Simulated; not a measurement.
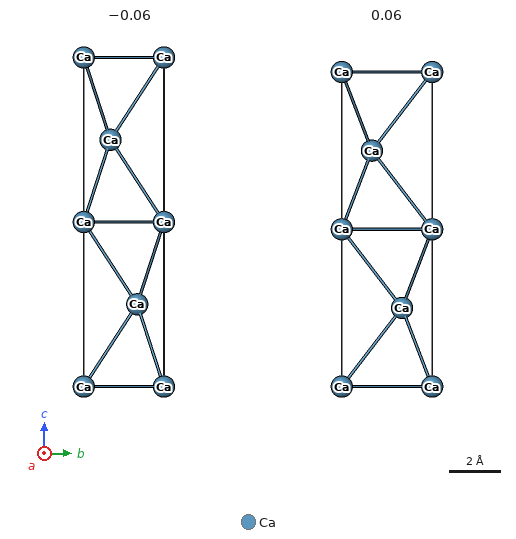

Crystalline Ca (set up in P6_3/mmc), under biaxial strain in the a–b plane (c relaxed, atoms fixed by symmetry), with energies (extrapolated to zero smearing) counted from the relaxed crystal, which is the row at zero. The picture shows the first and the last member. Style: ball-and-stick. Shown: the cell of the calculation, along the a axis.

Computed with an electronic-structure code: DFT PBE, scalar-relativistic, plane waves, PAW. (plane-wave cutoff 420 eV; k-point mesh 15 × 15 × 4; occupations gaussian; smearing width 0.1 eV; no spin polarisation; force threshold 0.008 eV/Å)

| strain | energy (meV/atom) | a (Å) | c (Å) |
| --- | --- | --- | --- |
| −0.06 | 45.46 | 3.668 | 13.043 |
| −0.04 | 19.17 | 3.746 | 12.983 |
| −0.02 | ? | ? | ? |
| 0.0 | 0.00 | 3.902 | 12.809 |
| 0.02 | 4.44 | 3.980 | 12.740 |
| 0.04 | 16.37 | 4.058 | 12.618 |
| 0.06 | 33.71 | 4.136 | 12.467 |

Estimate the missing row from the others, and compare with the calculation.

Answer. A parabola through three neighbouring rows (−0.06, −0.04, 0.0) gives, with Lagrange weights, (−0.3333)(45.46) + (1.0000)(19.17) + (0.3333)(0.00) = 4.02 meV/atom. The calculation gives 4.58 meV/atom (a = 3.824 Å, c = 12.901 Å). The estimate is 0.56 meV/atom too low. From the first member to the last: Ca–Ca 3.668 → 4.136 Å, Ca–Ca 3.888 → 3.927 Å.

The whole series:

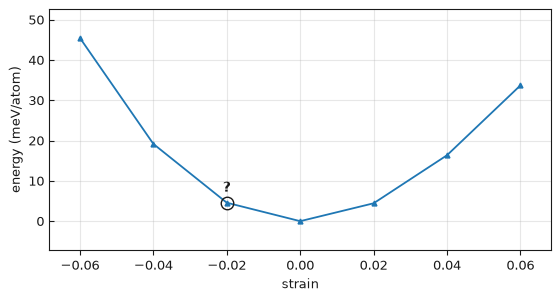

Wall time of the runs with 4 atoms in the input, where recorded: PBE single point, 13 s; PBE cell relaxation (6 runs), 52 to 64 s each. They ran on one thread of Arm Neoverse V2. Launch command: `dft run input.yaml --threads 1 --pin off --max-ram 2560MiB --backend cpu --events-out ev --progress --plain --runs-dir out`. The times give a sense of scale, and aren't a controlled comparison. The hosts were shared, so the times are rough. The program was a development build.
